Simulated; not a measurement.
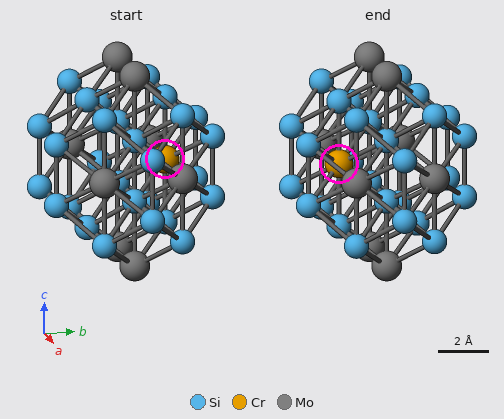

The two relaxed end points of a path for a defect cell of composition CrSi16Mo6 (23 atoms in the cell). The picture is a ball-and-stick view of the atoms within 5.2 Å of the middle of the path, seen slightly off an axis. The moving atom is ringed, with any periodic copies. Bonds to atoms that aren't drawn are left out.

Theory: DFT PBE, scalar-relativistic, plane waves, PAW.

Input file:
```yaml
crystal:
  lattice:
    - [0.0, 6.4336947582, 0.0]
    - [-6.4336947582, 0.0, 0.0]
    - [0.0, 0.0, 7.8730199709]
  atoms:
    - { symbol: Si, position: [0.008463835, 0.5000764515, 0.3405085942] }
    - { symbol: Si, position: [0.008463835, 0.9999235485, 0.3405085942] }
    - { symbol: Si, position: [0.25, 0.75, 0.8364781695] }
    - { symbol: Si, position: [0.491536165, 0.5000764515, 0.3405085942] }
    - { symbol: Si, position: [0.25, 0.25, 0.829292752] }
    - { symbol: Si, position: [0.491536165, -7.64515e-05, 0.3405085942] }
    - { symbol: Si, position: [0.75, 0.75, 0.8314125685] }
    - { symbol: Si, position: [0.75, 0.25, 0.8323729948] }
    - { symbol: Si, position: [0.008463835, 0.5000764515, 0.6594914058] }
    - { symbol: Si, position: [0.008463835, 0.9999235485, 0.6594914058] }
    - { symbol: Si, position: [0.25, 0.75, 0.1635218305] }
    - { symbol: Si, position: [0.491536165, 0.5000764515, 0.6594914058] }
    - { symbol: Si, position: [0.25, 0.25, 0.170707248] }
    - { symbol: Si, position: [0.491536165, -7.64515e-05, 0.6594914058] }
    - { symbol: Si, position: [0.75, 0.75, 0.1685874315] }
    - { symbol: Si, position: [0.75, 0.25, 0.1676270052] }
    - { symbol: Cr, position: [0.25, 0.25, 0.5] }
    - { symbol: Mo, position: [0.4982224758, 0.500031634, 0.0] }
    - { symbol: Mo, position: [0.75, 0.25, 0.5] }
    - { symbol: Mo, position: [0.4982224758, -3.1634e-05, 0.0] }
    - { symbol: Mo, position: [0.75, 0.75, 0.5] }
    - { symbol: Mo, position: [0.0017775242, 0.500031634, 0.0] }
    - { symbol: Mo, position: [0.0017775242, -3.1634e-05, 0.0] }
basis:
  ecutwfc: 420
  xc_grid: 2
kpoints:
  mp_grid: { grid: [4, 4, 3], shift: [0.5, 0.5, 0.0] }
hamiltonian:
  xc: pbe
scf:
  occupations: { method: gaussian, width: 0.1 }
output:
  forces: true
neb:
  images: 3
  f_tol: 0.05
  max_iterations: 70
  order_check: false
  final_atoms:
    - { symbol: Si, position: [0.0084641349, 0.4999238629, 0.3405086634] }
    - { symbol: Si, position: [0.0084641349, 1.0000761371, 0.3405086634] }
    - { symbol: Si, position: [0.25, 0.75, 0.8292923663] }
    - { symbol: Si, position: [0.4915358651, 0.4999238629, 0.3405086634] }
    - { symbol: Si, position: [0.25, 0.25, 0.8364784684] }
    - { symbol: Si, position: [0.4915358651, 7.61371e-05, 0.3405086634] }
    - { symbol: Si, position: [0.75, 0.75, 0.8323731198] }
    - { symbol: Si, position: [0.75, 0.25, 0.8314125497] }
    - { symbol: Si, position: [0.0084641349, 0.4999238629, 0.6594913366] }
    - { symbol: Si, position: [0.0084641349, 1.0000761371, 0.6594913366] }
    - { symbol: Si, position: [0.25, 0.75, 0.1707076337] }
    - { symbol: Si, position: [0.4915358651, 0.4999238629, 0.6594913366] }
    - { symbol: Si, position: [0.25, 0.25, 0.1635215316] }
    - { symbol: Si, position: [0.4915358651, 7.61371e-05, 0.6594913366] }
    - { symbol: Si, position: [0.75, 0.75, 0.1676268802] }
    - { symbol: Si, position: [0.75, 0.25, 0.1685874503] }
    - { symbol: Cr, position: [0.25, -0.25, 0.5] }
    - { symbol: Mo, position: [0.4982223908, 0.4999683096, 0.0] }
    - { symbol: Mo, position: [0.75, 0.25, 0.5] }
    - { symbol: Mo, position: [0.4982223908, 3.16904e-05, 0.0] }
    - { symbol: Mo, position: [0.75, 0.75, 0.5] }
    - { symbol: Mo, position: [0.0017776092, 0.4999683096, 0.0] }
    - { symbol: Mo, position: [0.0017776092, 3.16904e-05, 0.0] }
```

Launched with:
```bash
dft run input.yaml --threads 4 --pin off --max-ram 8192MiB --backend cpu --events-out ev --progress --plain --runs-dir out
```

> Predict the minimum-energy path and its barrier.

The two ends have the same energy, and the highest point, image 2, lies 5.86 eV above the start. The Cr atom travels furthest, 3.22 Å from end to end, along −b, on a straight line. At the highest image its nearest neighbour (Si) is 2.31 Å away, against 2.57 Å at the start, and the surrounding atoms stand up to 0.31 Å off the mean of their end positions. The band converged in 5 iterations. The largest component of the band force went from 4.6 to 0.016 eV/Å. The climbing image converged on the top of the path. Its curvatures weren't checked.

Energies of the converged images:

```csv
image,path (Å),E (eV)
0,0.00,0.000
1,0.88,2.674
2,1.75,5.855
3,2.63,2.674
4,3.50,0.000
```

The geometry at the top of the path:

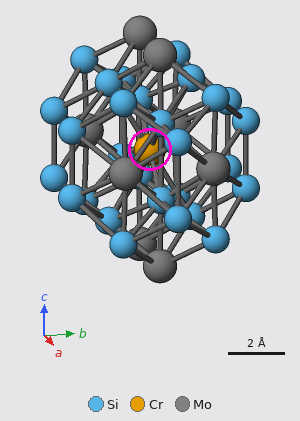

Limits of the set-up: the periodic images lie only 6.4 Å apart, so the values are limited by the cell's size.

The run took 10 min on 4 threads of Arm Neoverse V1 (shared host), peak memory 2.9 GiB.
